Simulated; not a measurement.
WO₃ (space group Pbcn, No. 60). Coordinates: coordinates from a relaxation with DFT PBE, scalar-relativistic, plane waves, PAW.

Space group Pbcn (No. 60). a = 7.660 Å, b = 7.796 Å, c = 7.639 Å, α = 90.00°, β = 90.00°, γ = 90.00°

| atom | site | symmetry | x | y | z |
| --- | --- | --- | --- | --- | --- |
| W | 8d | 1 | 0.7305 | 0.2761 | 0.4819 |
| O | 8d | 1 | 0.9971 | 0.2454 | 0.4881 |
| O | 8d | 1 | 0.7364 | 0.2523 | 0.2455 |
| O | 8d | 1 | 0.2486 | 0.4964 | 0.5044 |

Describe how the polyhedra about W are linked (bonds: O–W below 2.4 Å).

W: WO6 octahedron, sharing corners with six neighbours.

They form a three-dimensional framework of corner-sharing octahedra.

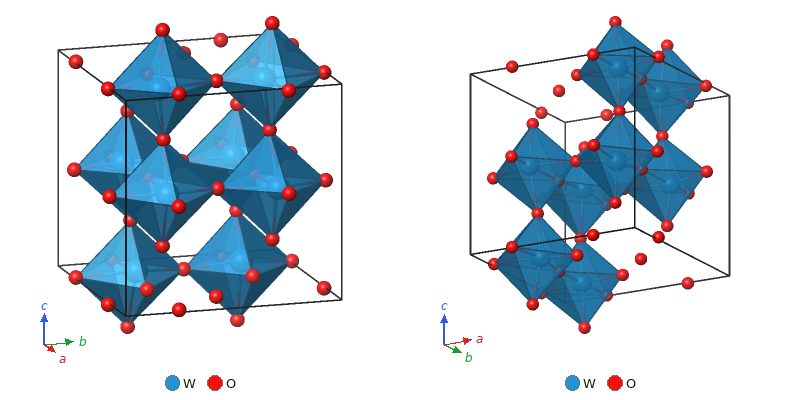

Polyhedra are drawn about W (bonds: O–W below 2.4 Å); other atoms are plain spheres. Two views of the same piece.

Cost: the PBE cell relaxation behind this (32 atoms in its input) needed 20 min (wall time) on one thread of Intel Xeon Platinum 8375C (Ice Lake), with a peak memory of 1.6 GiB. The host was shared, and the program was a development build.
